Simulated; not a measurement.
# Calculations on LiPb

Part 1: Relaxation

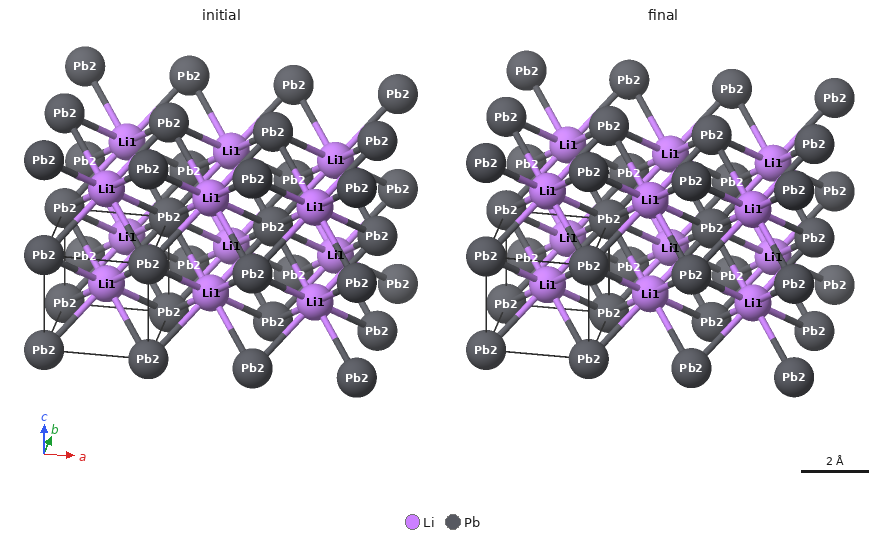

The structure of a crystal of LiPb (set up in Pm-3m) before (left) and after (right) a relaxation, at one scale.

A ball-and-stick model of the cell of the calculation, repeated 3 × 2 × 2 with one cell outlined, seen from a free direction.

Case: relaxed at 30 GPa.

The calculation used DFT r2SCAN, scalar-relativistic, plane waves, PAW.

Input file:
```yaml
crystal:
  lattice:
    - [3.1759479504, 0.0, 0.0]
    - [0.0, 3.1759479504, 0.0]
    - [0.0, 0.0, 3.1759479504]
  atoms:
    - { symbol: Li, position: [0.5, 0.5, 0.5] }
    - { symbol: Pb, position: [0.0, 0.0, 0.0] }
basis:
  ecutwfc: 500
kpoints:
  mp_grid: { grid: [14, 14, 14] }
hamiltonian:
  xc: r2scan
scf:
  occupations: { method: gaussian, width: 0.1 }
output:
  forces: true
  stress: true
  eigenvalues: true
relax:
  adjacent_minimum: "off"
  f_tol: 0.008
  max_steps: 50
  cell: { stress_tol: 0.08, p_target: 30.0 }
```

Launched with:
```bash
dft run input.yaml --threads 1 --pin off --max-ram 2560MiB --backend cpu --events-out ev --progress --plain --runs-dir out
```

Question: Summarise the run.

Answer: No atom moves by more than 0.005 Å relative to the cell. Cell: a = b = c 3.176 → 3.129 Å (−1.5 %). Volume −4.4 %. Among the contacts that change: Li1–Pb2 2.750 → 2.710 Å. The space group stays Pm-3m (No. 221). Over 2 accepted moves (4 points after the start) the energy rises by 118 meV per atom. With the target pressure of 30 GPa, the enthalpy E + pV changes by −14.2 meV per atom. All forces vanish by symmetry, so only the cell relaxes. Pressure: 23.78 GPa at the start and 29.98 GPa at the end. The line search rejected the trial step at point 1 of the run, counted from 0. The SCF was repeated once at an unchanged geometry on a basis and grid sized afresh for the cell, which shifted the energy by less than 0.05 meV per atom at most. The run took 32 s on 1 thread of Arm Neoverse V2 (shared host), peak memory 0.41 GiB.

Part 2: Relaxation

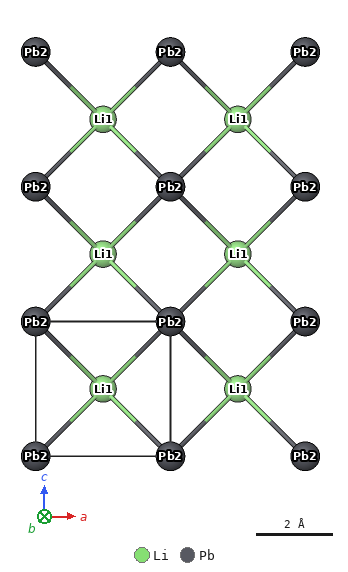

This is the input geometry for a relaxation of a crystal of LiPb (set up in Pm-3m). A ball-and-stick model of the cell of the calculation, repeated 2 × 1 × 3 with one cell outlined, seen along the b axis.

Case: relaxed at -3 GPa.

These are results of DFT r2SCAN, scalar-relativistic, plane waves, PAW, not measurements.

The input:
```yaml
crystal:
  lattice:
    - [3.5785426074, 0.0, 0.0]
    - [0.0, 3.5785426074, 0.0]
    - [0.0, 0.0, 3.5785426074]
  atoms:
    - { symbol: Li, position: [0.5, 0.5, 0.5] }
    - { symbol: Pb, position: [0.0, 0.0, 0.0] }
basis:
  ecutwfc: 500
kpoints:
  mp_grid: { grid: [12, 12, 12] }
hamiltonian:
  xc: r2scan
scf:
  occupations: { method: gaussian, width: 0.1 }
output:
  forces: true
  stress: true
  eigenvalues: true
relax:
  adjacent_minimum: "off"
  f_tol: 0.008
  max_steps: 50
  cell: { stress_tol: 0.08, p_target: -3.0 }
```

Launched with:
```bash
dft run input.yaml --threads 1 --pin off --max-ram 2560MiB --backend cpu --events-out ev --progress --plain --runs-dir out
```

**Predict the outcome.**

The atoms keep their places relative to the cell (all moves are under 0.005 Å). The volume changes by +8.1 %, with a = b = c 3.579 → 3.672 Å (+2.6 %). Among the contacts that change: Li1–Pb2 3.099 → 3.180 Å. The space group stays Pm-3m (No. 221). After 2 accepted moves (3 points after the start) the energy has risen by 23.5 meV per atom. With the target pressure of -3 GPa, the enthalpy E + pV changes by −11.0 meV per atom. All forces vanish by symmetry, so only the cell relaxes. The pressure goes from −0.95 to −2.98 GPa. At 1 point the geometry stayed and the basis and grid were re-selected for the new cell (energy shift of 0.1 meV per atom at most each time).

Step by step:

```json
{"step": "0", "E − E(0), meV/atom": "0.00", "pressure, GPa": "-0.95", "volume, Å³/atom": "22.913", "note": ""}
{"step": "1", "E − E(0), meV/atom": "21.85", "pressure, GPa": "-2.90", "volume, Å³/atom": "24.665", "note": ""}
{"step": "2", "E − E(0), meV/atom": "23.57", "pressure, GPa": "-2.99", "volume, Å³/atom": "24.759", "note": ""}
{"step": "3", "E − E(0), meV/atom": "23.51", "pressure, GPa": "-2.98", "volume, Å³/atom": "24.759", "note": "same geometry, new basis"}
```

The end point in the same view:

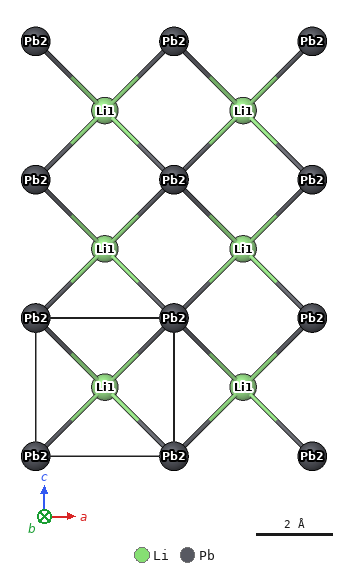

Part 3: A change

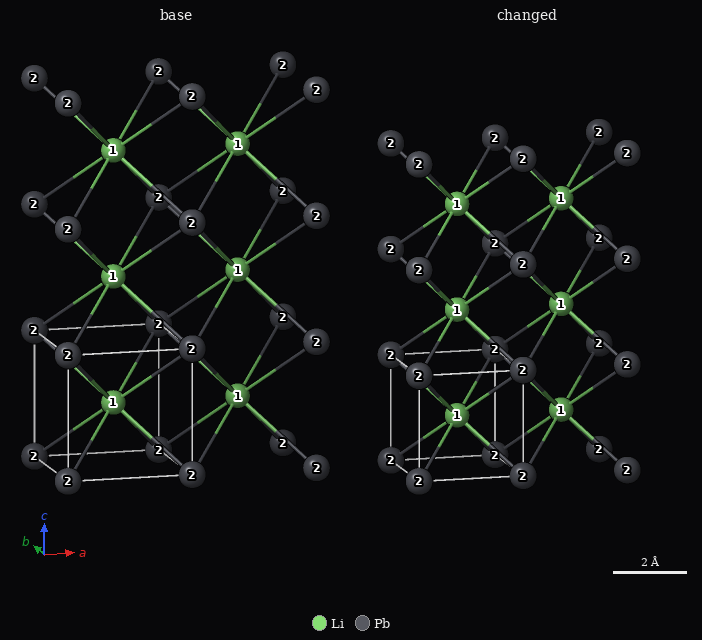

Left: a crystal of LiPb (set up in Pm-3m). Right: the same structure after one change, at the same scale. The picture is a ball-and-stick view of the cell of the calculation, repeated 2 × 1 × 3 with one cell outlined, seen slightly off an axis.

Theory: DFT r2SCAN, scalar-relativistic, plane waves, PAW. (plane-wave cutoff 500 eV; occupations gaussian; smearing width 0.1 eV; no spin polarisation) The k-mesh is chosen for each cell (12×12×12, 14×14×14).

The crystal is put under a hydrostatic pressure of 60 GPa. Cell and atoms are relaxed at that pressure.

What does the change do?

Energy change: +1044 meV per atom. (The two runs use different k-meshes.) The pressure goes from 0.0 to 60.0 GPa. The drawn cell changes as follows: a = b = c 3.545 → 2.972 Å (−16.2 %); the volume changes by −41.1 %. The atoms keep their places relative to the cell (all moves are under 0.005 Å). Among the bonded contacts that change: Li–Pb 3.070 → 2.574 Å. The space group stays Pm-3m (No. 221).

Part 4: Series

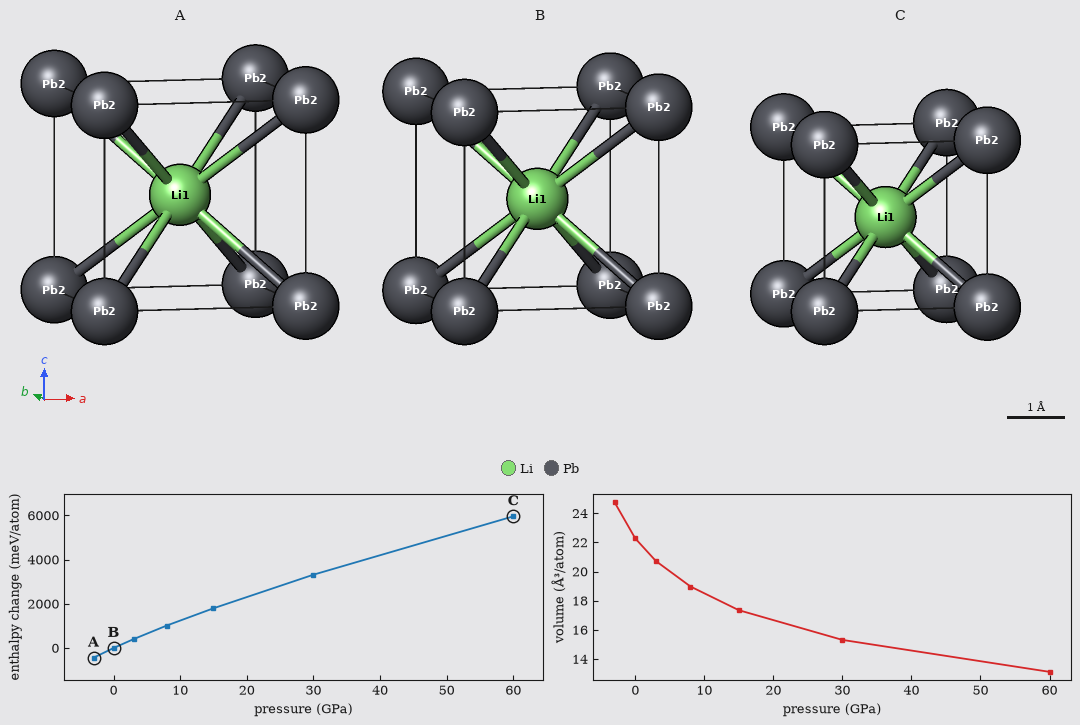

Members of a series of calculations on solid LiPb (set up in Pm-3m), marked on the first curve. Style: ball-and-stick. Shown: the cell of the calculation, slightly off an axis.

Theory: DFT r2SCAN, scalar-relativistic, plane waves, PAW. Settings: plane-wave cutoff 500 eV; occupations gaussian; smearing width 0.1 eV; no spin polarisation. The k-mesh is chosen for each cell (12×12×12, 14×14×14).

Question: How does the crystal respond to pressure?

Answer: The structure is relaxed at several pressures. A (pressure −3.0 GPa): enthalpy change −438 meV/atom, volume 24.76 Å³ per atom. B (pressure 0.0 GPa): enthalpy change 0.0 meV/atom, volume 22.28 Å³ per atom. C (pressure 60.0 GPa): enthalpy change 5958 meV/atom, volume 13.12 Å³ per atom. The rest compares A with C. The drawn cell changes as follows: a = b = c 3.672 → 2.972 Å (−19.1 %); the volume changes by −47.0 %. Near-neighbour distances before and after: Li–Pb 3.180 → 2.574 Å.
